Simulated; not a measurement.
**Run report: Mo$_{18}$S$_{35}$ (charge +2), field-gradient calculation (part 2 of 2)**

Mo$_{18}$S$_{35}$ (defect cell, 53 atoms in the cell, total charge +2); DFT, PBE, plane waves, PAW, no spin polarisation; cutoff 420 eV, 3×3×2 k-mesh, Fermi–Dirac smearing of 0.01 eV. The structure derives from an entry of the Crystallography Open Database.

## Output, continued
```
  atom  32  S  V_zz =    -4.452297   η = 0.0019   by run symmetry: allowed   C_q = +7.4713 MHz
            electrostatic potential = -1636.337387 V   contact ρ = 19771.584245 e/Å³
  atom  33  S  V_zz =    -4.349400   η = 0.0021   by run symmetry: allowed   C_q = +7.2987 MHz
            electrostatic potential = -1636.329655 V   contact ρ = 19771.590629 e/Å³
  atom  34  S  V_zz =    -4.332231   η = 0.0088   by run symmetry: allowed   C_q = +7.2698 MHz
            electrostatic potential = -1636.329849 V   contact ρ = 19771.572862 e/Å³
  atom  35  S  V_zz =    -4.332231   η = 0.0088   by run symmetry: allowed   C_q = +7.2698 MHz
            electrostatic potential = -1636.329849 V   contact ρ = 19771.572862 e/Å³
  atom  36  S  V_zz =    -3.462381   η = 0.0000   by run symmetry: allowed   C_q = +5.8102 MHz
            electrostatic potential = -1636.317672 V   contact ρ = 19771.680042 e/Å³
  atom  37  S  V_zz =    -5.074659   η = 0.5402   by run symmetry: allowed   C_q = +8.5157 MHz
            electrostatic potential = -1636.208904 V   contact ρ = 19771.889905 e/Å³
  atom  38  S  V_zz =    -5.074659   η = 0.5402   by run symmetry: allowed   C_q = +8.5157 MHz
            electrostatic potential = -1636.208904 V   contact ρ = 19771.889905 e/Å³
  atom  39  S  V_zz =    -5.074659   η = 0.5402   by run symmetry: allowed   C_q = +8.5157 MHz
            electrostatic potential = -1636.208904 V   contact ρ = 19771.889905 e/Å³
  atom  40  S  V_zz =    -5.074659   η = 0.5402   by run symmetry: allowed   C_q = +8.5157 MHz
            electrostatic potential = -1636.208904 V   contact ρ = 19771.889905 e/Å³
  atom  41  S  V_zz =    -4.108568   η = 0.0000   by run symmetry: allowed   C_q = +6.8945 MHz
            electrostatic potential = -1636.328229 V   contact ρ = 19771.580874 e/Å³
  atom  42  S  V_zz =    -5.074659   η = 0.5402   by run symmetry: allowed   C_q = +8.5157 MHz
            electrostatic potential = -1636.208904 V   contact ρ = 19771.889905 e/Å³
  atom  43  S  V_zz =    -4.503904   η = 0.0000   by run symmetry: allowed   C_q = +7.5579 MHz
            electrostatic potential = -1636.306025 V   contact ρ = 19771.633631 e/Å³
  atom  44  S  V_zz =    -5.074659   η = 0.5402   by run symmetry: allowed   C_q = +8.5157 MHz
            electrostatic potential = -1636.208904 V   contact ρ = 19771.889905 e/Å³
  atom  45  S  V_zz =    -5.122122   η = 0.0103   by run symmetry: allowed   C_q = +8.5954 MHz
            electrostatic potential = -1636.393354 V   contact ρ = 19771.602941 e/Å³
  atom  46  S  V_zz =    -5.122122   η = 0.0103   by run symmetry: allowed   C_q = +8.5954 MHz
            electrostatic potential = -1636.393354 V   contact ρ = 19771.602941 e/Å³
  atom  47  S  V_zz =    -4.661137   η = 0.0028   by run symmetry: allowed   C_q = +7.8218 MHz
            electrostatic potential = -1636.351919 V   contact ρ = 19771.557716 e/Å³
  atom  48  S  V_zz =    -4.661137   η = 0.0028   by run symmetry: allowed   C_q = +7.8218 MHz
            electrostatic potential = -1636.351919 V   contact ρ = 19771.557716 e/Å³
  atom  49  S  V_zz =    -4.692117   η = 0.0044   by run symmetry: allowed   C_q = +7.8738 MHz
            electrostatic potential = -1636.355840 V   contact ρ = 19771.594674 e/Å³
  atom  50  S  V_zz =    -4.661137   η = 0.0028   by run symmetry: allowed   C_q = +7.8218 MHz
            electrostatic potential = -1636.351919 V   contact ρ = 19771.557716 e/Å³
  atom  51  S  V_zz =    -5.122122   η = 0.0103   by run symmetry: allowed   C_q = +8.5954 MHz
            electrostatic potential = -1636.393354 V   contact ρ = 19771.602941 e/Å³
  atom  52  S  V_zz =    -4.692117   η = 0.0044   by run symmetry: allowed   C_q = +7.8738 MHz
            electrostatic potential = -1636.355840 V   contact ρ = 19771.594674 e/Å³
  atom  53  S  V_zz =    -4.692117   η = 0.0044   by run symmetry: allowed   C_q = +7.8738 MHz
            electrostatic potential = -1636.355840 V   contact ρ = 19771.594674 e/Å³
--- Band table (eV; the first three rows and the last of 6) ---
  k-point 0: bands = ["-50.9331", "-50.9141", "-50.9141", "-50.8982", "-50.8962", "-50.8867", "-50.8867", "-50.8700", "-50.8672", "-50.8656", ... 73 levels left out ..., "-2.7084", "-2.7084", "-2.7080", "-2.6289", "-2.5217", "-2.4314", "-2.4314", "-2.4216", "-2.4216", "-2.4204", "-2.2764", "-2.1832", "-2.1832", "-2.1774", "-2.1774", "-2.1754", "-2.0354", "-2.0167", "-1.9490", "-1.9490", "-1.9359", "-1.9325", "-1.8916", "-1.8916", "3.8701", "4.4761", "4.4909", "4.4909", "4.5064",
      "4.5064", "4.5754", "4.5754", "4.6169", "4.6857", "4.6857", "4.8444", "4.8852", "4.9063", "4.9063", "5.0035", "5.0035", "5.0186", "5.3150", "5.3278", "5.3654", "5.3654", "5.4780", "5.5322", "5.5322", "5.5809", "5.6170", "5.6170", "5.7547", "5.7789", "5.7789", "5.7953", "5.7953", "5.8508", "5.8508", "5.8957", "5.9221", "5.9409", "5.9409", "5.9931", "6.0285", "6.0285", "6.2694", "6.2694", "6.3788",
      "6.4106", "6.4106", "6.4351", "6.4443", "6.4668", "6.4668", "6.5344", "6.5344", "6.7992", "6.9003", "6.9705", "6.9705", "6.9823", "7.0891", "7.1104", "7.1104", "7.1180", "7.1615", "7.1615", "7.1782", "7.1865", "7.1865", "7.1926", "7.3650", "7.3650", "7.3691", "7.4173", "7.4173", "7.7398", "7.7398", "7.9468", "7.9585", "8.0064", "8.0064", "8.0636", "8.1058", "8.1058", "8.2093", "8.2093", "8.3858",
      "8.5031", "8.5031", "8.5501", "8.5501", "8.5848", "8.5954", "8.5954", "8.6005", "8.6264", "8.6278", "8.6278", "8.6300", "8.6300", "8.6868", "8.6868", "8.7096", "8.7153", "8.7153", "8.7191", "8.8457", "8.8500", "8.8725", "8.8725", "8.9239", "8.9239", "9.0741", "9.1166", "9.1211", "9.1211", "9.1751", "9.1751", "9.2984", "9.5325", "9.8768", "9.8768", "10.0327", "10.0327", "10.1426", "10.6167", "11.0258",
      "11.0258", "11.6964", "11.6980", "11.7795", "11.7795", "12.0426", "12.0533", "12.0533", "12.0939", "12.0939", "12.1361", "12.1610", "12.1610", "12.1673", "12.1963", "12.2273", "12.2273", "12.2960", "12.3137", "12.3137", "12.3216", "12.4737", "12.4737", "12.5691", "12.5691", "12.7085", "12.7596", "12.7596", "12.7610", "12.7710", "12.7710", "12.7902", "12.7902", "12.8801", "12.8801", "13.0493", "13.0493", "13.0931", "13.1303", "13.1303",
      "13.1536", "13.1536", "13.2727", "13.4871", "13.4873", "13.4873", "13.5150", "13.5150", "13.6812", "13.6812", "13.6819"]
  k-point 1: bands = ["-50.9331", "-50.9141", "-50.9141", "-50.8982", "-50.8962", "-50.8867", "-50.8867", "-50.8700", "-50.8672", "-50.8656", ... 73 levels left out ..., "-2.8152", "-2.8124", "-2.8124", "-2.8037", "-2.5405", "-2.3078", "-2.3078", "-2.2971", "-2.2971", "-2.2867", "-2.2638", "-2.2635", "-2.2635", "-2.2554", "-2.2554", "-2.2492", "-2.0489", "-2.0166", "-1.9490", "-1.9490", "-1.9358", "-1.9326", "-1.8917", "-1.8917", "4.2594", "4.3056", "4.5623", "4.5623", "4.5808",
      "4.5808", "4.6055", "4.6633", "4.6633", "4.6988", "4.6988", "4.6994", "4.7013", "4.7013", "4.7073", "4.8506", "4.8506", "4.9006", "5.3506", "5.3527", "5.3930", "5.3930", "5.5295", "5.5990", "5.5990", "5.6055", "5.6087", "5.6087", "5.6161", "5.6299", "5.6299", "5.7588", "5.7817", "5.7817", "5.9362", "5.9362", "6.0582", "6.0582", "6.1728", "6.2253", "6.2394", "6.2438", "6.2438", "6.2464", "6.2464",
      "6.2561", "6.2645", "6.2645", "6.2705", "6.2758", "6.2758", "6.5561", "6.5561", "6.8125", "7.1075", "7.1376", "7.1376", "7.1476", "7.1564", "7.1564", "7.1568", "7.1595", "7.1595", "7.1605", "7.2182", "7.2182", "7.2578", "7.2805", "7.3873", "7.3873", "7.4165", "7.4165", "7.7622", "7.7918", "7.7918", "7.8112", "7.8634", "7.8634", "8.1138", "8.1426", "8.2296", "8.2713", "8.2713", "8.3046", "8.3086",
      "8.3086", "8.3230", "8.3230", "8.3248", "8.3581", "8.3581", "8.5134", "8.5134", "8.5529", "8.5529", "8.6260", "8.6413", "8.6413", "8.6464", "8.6709", "8.6720", "8.6720", "8.6750", "8.6750", "8.6759", "8.9244", "9.0254", "9.0380", "9.0380", "9.0537", "9.0537", "9.0550", "9.0601", "9.0601", "9.0601", "9.1370", "9.1370", "9.9122", "9.9122", "9.9192", "9.9831", "9.9831", "10.3755", "10.4478", "11.0185",
      "11.0185", "11.6974", "11.6994", "11.7858", "11.7858", "12.1884", "12.2228", "12.2228", "12.2300", "12.2300", "12.2300", "12.2321", "12.2326", "12.2326", "12.2436", "12.2751", "12.3110", "12.3110", "12.3429", "12.3514", "12.3514", "12.3553", "12.3580", "12.3580", "12.3689", "12.3689", "12.5774", "12.5774", "12.5846", "12.7773", "12.7773", "12.8655", "12.8655", "12.9860", "12.9860", "13.0266", "13.0266", "13.0374", "13.0374", "13.4218",
      "13.4864", "13.4864", "13.5264", "13.5494", "13.5494", "13.5521", "13.5717", "13.5717", "13.5723", "13.5795", "13.5795"]
  k-point 2: bands = ["-50.9310", "-50.9174", "-50.9143", "-50.8961", "-50.8916", "-50.8880", "-50.8864", "-50.8800", "-50.8720", "-50.8699", ... 73 levels left out ..., "-2.5408", "-2.5316", "-2.5149", "-2.4612", "-2.3830", "-2.3714", "-2.3707", "-2.3162", "-2.2483", "-2.2421", "-2.2369", "-2.2330", "-2.1975", "-2.1704", "-2.1427", "-2.0952", "-2.0669", "-2.0600", "-2.0502", "-2.0372", "-2.0342", "-2.0280", "-1.9452", "-1.9389", "4.0707", "4.1433", "4.4060", "4.4496", "4.4754",
      "4.5239", "4.6740", "4.7051", "4.7143", "4.7146", "4.7417", "4.7734", "4.8146", "4.8159", "4.8842", "4.8905", "4.9854", "5.0186", "5.0803", "5.1449", "5.2451", "5.2486", "5.2792", "5.3335", "5.3593", "5.3986", "5.5288", "5.5308", "5.6513", "5.8242", "5.8303", "5.9173", "5.9454", "5.9789", "5.9932", "6.0835", "6.0951", "6.2034", "6.2430", "6.2805", "6.3073", "6.3329", "6.3698", "6.3779", "6.3941",
      "6.4084", "6.4329", "6.4589", "6.5145", "6.5697", "6.6345", "6.6514", "6.7412", "6.7872", "6.7986", "6.8564", "6.8705", "6.8999", "6.9181", "6.9290", "6.9675", "7.0020", "7.0235", "7.0465", "7.0808", "7.1081", "7.1668", "7.1906", "7.3070", "7.3508", "7.5905", "7.6010", "7.6185", "7.6728", "7.8238", "7.9070", "7.9259", "7.9497", "8.0422", "8.0656", "8.0854", "8.1002", "8.1245", "8.1549", "8.1576",
      "8.1792", "8.2085", "8.2189", "8.2327", "8.2402", "8.2566", "8.2943", "8.3336", "8.3860", "8.4401", "8.4663", "8.5665", "8.6301", "8.6304", "8.8147", "8.8852", "8.9817", "9.0334", "9.0480", "9.1234", "9.1383", "9.1645", "9.1903", "9.1983", "9.2538", "9.3036", "9.3165", "9.3454", "9.3747", "9.3848", "9.4322", "9.4641", "9.5612", "9.6068", "9.6199", "9.7461", "9.7493", "10.0509", "10.2539", "11.1171",
      "11.1604", "11.7021", "11.7249", "11.9317", "11.9601", "11.9849", "12.0095", "12.0513", "12.1639", "12.1752", "12.2335", "12.2919", "12.3173", "12.3477", "12.3551", "12.3737", "12.3977", "12.4190", "12.4386", "12.5487", "12.5737", "12.5795", "12.5893", "12.5965", "12.6044", "12.6333", "12.6390", "12.6782", "12.7092", "12.7463", "12.7633", "12.7811", "12.7855", "12.8040", "12.8057", "12.8551", "12.8745", "12.8804", "13.0016", "13.0150",
      "13.0529", "13.1001", "13.1121", "13.1337", "13.1634", "13.2057", "13.2397", "13.2604", "13.4030", "13.4593", "13.5100"]
  k-point 5: bands = ["-50.9296", "-50.9190", "-50.9147", "-50.8951", "-50.8884", "-50.8865", "-50.8842", "-50.8839", "-50.8824", "-50.8616", ... 73 levels left out ..., "-2.5540", "-2.5454", "-2.5413", "-2.5111", "-2.5070", "-2.5008", "-2.4100", "-2.2272", "-2.2147", "-2.1854", "-2.1783", "-2.1730", "-2.1591", "-2.1461", "-2.1381", "-2.1225", "-2.1198", "-2.1132", "-2.0737", "-2.0452", "-2.0419", "-2.0107", "-2.0093", "-2.0030", "4.3157", "4.3656", "4.3673", "4.3699", "4.4440",
      "4.4477", "4.7312", "4.7335", "4.7447", "4.7718", "4.7735", "4.7966", "4.8315", "4.8327", "4.8342", "4.8661", "4.8836", "4.9395", "4.9756", "4.9873", "4.9953", "5.0593", "5.1421", "5.2689", "5.3590", "5.4204", "5.4273", "5.4294", "5.4983", "5.7275", "5.9277", "5.9378", "5.9493", "5.9762", "5.9899", "6.0224", "6.1351", "6.1401", "6.1529", "6.1761", "6.2220", "6.3501", "6.4247", "6.4760", "6.4769",
      "6.5052", "6.5560", "6.5617", "6.8361", "6.8427", "6.8545", "6.8567", "6.8597", "6.8614", "6.8631", "6.8639", "6.8677", "6.8908", "6.9544", "6.9617", "7.0521", "7.0591", "7.0632", "7.1448", "7.2554", "7.3626", "7.4702", "7.4718", "7.4737", "7.4757", "7.5317", "7.5415", "7.5567", "7.5571", "7.5574", "7.5926", "7.6836", "7.8124", "7.8820", "7.9130", "7.9151", "7.9153", "8.0046", "8.0137", "8.0448",
      "8.0479", "8.0536", "8.1521", "8.1585", "8.2045", "8.2730", "8.2908", "8.2967", "8.3614", "8.4615", "8.5341", "8.5564", "8.5670", "8.5768", "8.7003", "8.7328", "8.9824", "9.0155", "9.0186", "9.0279", "9.2255", "9.2614", "9.2950", "9.3150", "9.3207", "9.3316", "9.4488", "9.4987", "9.5490", "9.5749", "9.5976", "9.5994", "9.6024", "9.6584", "9.6742", "9.6745", "9.6822", "9.7197", "10.0336", "11.1139",
      "11.2834", "12.0200", "12.0788", "12.0798", "12.0817", "12.1087", "12.1144", "12.1610", "12.1617", "12.2034", "12.2057", "12.2345", "12.2642", "12.2658", "12.2661", "12.2824", "12.3266", "12.3662", "12.3711", "12.5264", "12.5454", "12.5544", "12.5604", "12.6038", "12.6106", "12.6299", "12.6300", "12.6304", "12.6540", "12.6847", "12.7045", "12.7227", "12.7395", "12.7810", "12.8125", "12.8305", "12.8618", "12.8623", "12.8687", "12.8847",
      "12.9921", "13.1019", "13.1359", "13.1416", "13.1565", "13.1921", "13.2959", "13.3801", "13.4533", "13.6331", "13.6439"]
--- Löwdin populations: 53 sites ---
  site symbol       q [e]
     0     Mo     13.6403
     1     Mo     13.6420
     2     Mo     13.6420
     3     Mo     13.6420
     4     Mo     13.6420
     5     Mo     13.6416
     6     Mo     13.6420
     7     Mo     13.6429
     8     Mo     13.6420
     9     Mo     13.6381
    10     Mo     13.6381
    11     Mo     13.6577
    12     Mo     13.6577
    13     Mo     13.6523
    14     Mo     13.6577
    15     Mo     13.6381
    16     Mo     13.6523
    17     Mo     13.6523
    18      S      6.0312
    19      S      6.0312
    20      S      6.0312
    21      S      6.0312
    22      S      6.0231
    23      S      6.0312
    24      S      6.0233
    25      S      6.0312
    26      S      6.0249
    27      S      6.0249
    28      S      6.0265
    29      S      6.0265
    30      S      6.0263
    31      S      6.0265
    32      S      6.0249
    33      S      6.0263
    34      S      6.0263
    35      S      6.0265
    36      S      6.0110
    37      S      6.0110
    38      S      6.0110
    39      S      6.0110
    40      S      6.0288
    41      S      6.0110
    42      S      6.0322
    43      S      6.0110
    44      S      6.0291
    45      S      6.0291
    46      S      6.0279
    47      S      6.0279
    48      S      6.0268
    49      S      6.0279
    50      S      6.0291
    51      S      6.0268
    52      S      6.0268
  spilling = 0.007626 (of n_electrons = 460.000000)
```

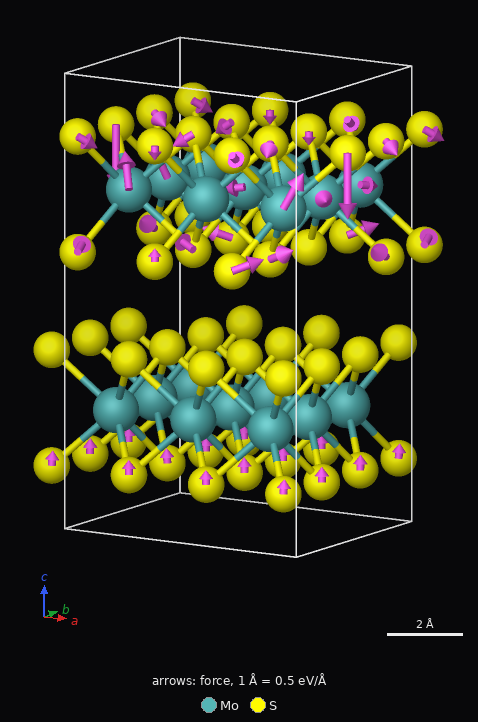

Fig. 1: Forces on the atoms as pink arrows (ball-and-stick view of the cell of the calculation, seen slightly off an axis; bonded neighbours outside the cell are drawn too); the smallest are left out. The largest act on S36 (0.90 eV/Å); Mo10, Mo11, Mo16 (0.57 eV/Å); S19, S20, S21, S22, S24, S26 (0.46 eV/Å); S37, S38, S39, S40, S42, S44 (0.33 eV/Å), among others. Atoms are counted from 1 in the order of the input and aren't labelled in the picture. The geometry is not a stationary point of this energy.

## Summary

| quantity | value |
| --- | --- |
| outcome | converged |
| electrons treated | 460 |
| free energy | −120845.6266 eV |
| Fermi energy | 10.121 eV |
| pressure | 1.31 GPa |
| field gradient V_zz (10²¹ V/m²) | Mo −6.58, Mo −6.60, Mo −6.60, Mo −6.60, Mo −6.60, Mo −6.50, Mo −6.60, Mo −6.47 (the first 8 of 53 sites) |
| largest force (length of the vector) | 0.902 eV/Å |
| hardware | 4 threads of AMD EPYC (Zen 5), 24 GiB of memory available, shared host |
| wall time | 32 s (CPU time 2.1 min) |
| peak memory | 5.1 GiB |

## Notes

Settings noted for this run: accuracy = "medium". The program warns: the field gradients leave out spin–orbit coupling. The cell is charged and computed with a neutralising background, so its energy and pressure depend on the cell and aren't those of a real crystal.
